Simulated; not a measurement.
System: ZnIn2O4.

The calculation's input:

```
crystal:
  lattice:
    - [0.0, 4.5221715773, 4.5221715773]
    - [4.5221715773, 0.0, 4.5221715773]
    - [4.5221715773, 4.5221715773, 0.0]
  atoms:
    - { symbol: Zn, position: [0.25, 0.25, 0.25] }
    - { symbol: Zn, position: [0.0, 0.0, 0.0] }
    - { symbol: In, position: [0.625, 0.625, 0.125] }
    - { symbol: In, position: [0.625, 0.125, 0.625] }
    - { symbol: In, position: [0.125, 0.625, 0.625] }
    - { symbol: In, position: [0.625, 0.625, 0.625] }
    - { symbol: O, position: [0.3811213922, 0.3811213922, 0.3811213922] }
    - { symbol: O, position: [0.8566358235, 0.3811213922, 0.3811213922] }
    - { symbol: O, position: [0.3811213922, 0.8566358235, 0.3811213922] }
    - { symbol: O, position: [0.3811213922, 0.3811213922, 0.8566358235] }
    - { symbol: O, position: [0.8688786078, 0.8688786078, 0.3933641765] }
    - { symbol: O, position: [0.8688786078, 0.3933641765, 0.8688786078] }
    - { symbol: O, position: [0.8688786078, 0.8688786078, 0.8688786078] }
    - { symbol: O, position: [0.3933641765, 0.8688786078, 0.8688786078] }
kpoints:
  mp_grid: { grid: [4, 4, 4] }
hamiltonian:
  xc: r2scan
scf:
  occupations: { method: fermi_dirac, width: 0.02 }
relax:
  f_tol: 0.005
  cell: {}
output:
  write_density: true
  write_potential: true
  elf: true
  volumetric_format: npy
```

Below, planes, directions and counts refer to the conventional cell (a = 8.93 Å, b = 8.93 Å, c = 8.93 Å, α = 90.00°, β = 90.00°, γ = 90.00°).

The fields are those of the run's last geometry, not of the input's.

Space group Fd-3m; a structure from a database of computed crystals, not necessarily the ambient phase; started from the database structure prototype, which need not be the ambient phase.

Theory: DFT, r2SCAN, plane waves, PAW.

What will maps of the valence pseudo-density and electron localisation function show?

Zn–O (2.02 Å): the density is about 0.52 e/Å³ at the midpoint; the ELF peaks at about 0.85 in the valence shell of O, 0.6 Å from its nucleus, and is about 0.20 at the midpoint; no localised pair shows between them.
In–O (2.18 Å): the density is about 0.5 e/Å³ at the midpoint; the ELF peaks at about 0.80 in the valence shell of O, 0.6 Å from its nucleus, and is about 0.15 at the midpoint (no shared electron pair shows on this line).

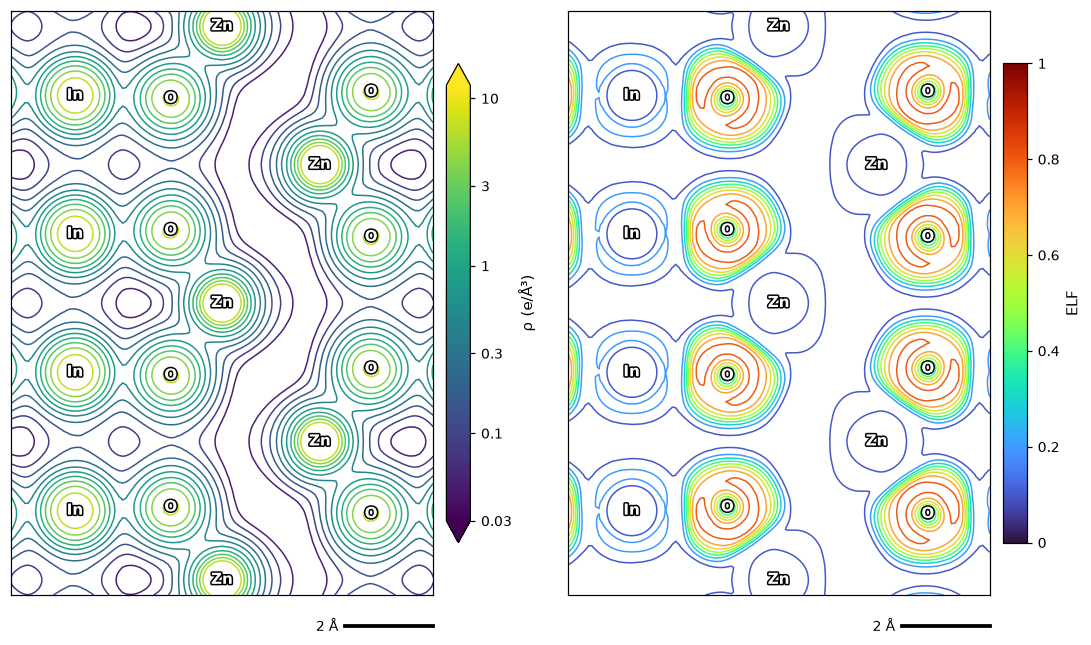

Computed valence pseudo-density and electron localisation function on the (011) plane of the conventional cell, in this order. 

The r2SCAN relaxation behind this (14 atoms in its input) took 17 s of wall time on one NVIDIA H100 GPU, with 2 threads of AMD EPYC 7R13 (Zen 3). The host was shared, so the time is rough. The program was a development build.
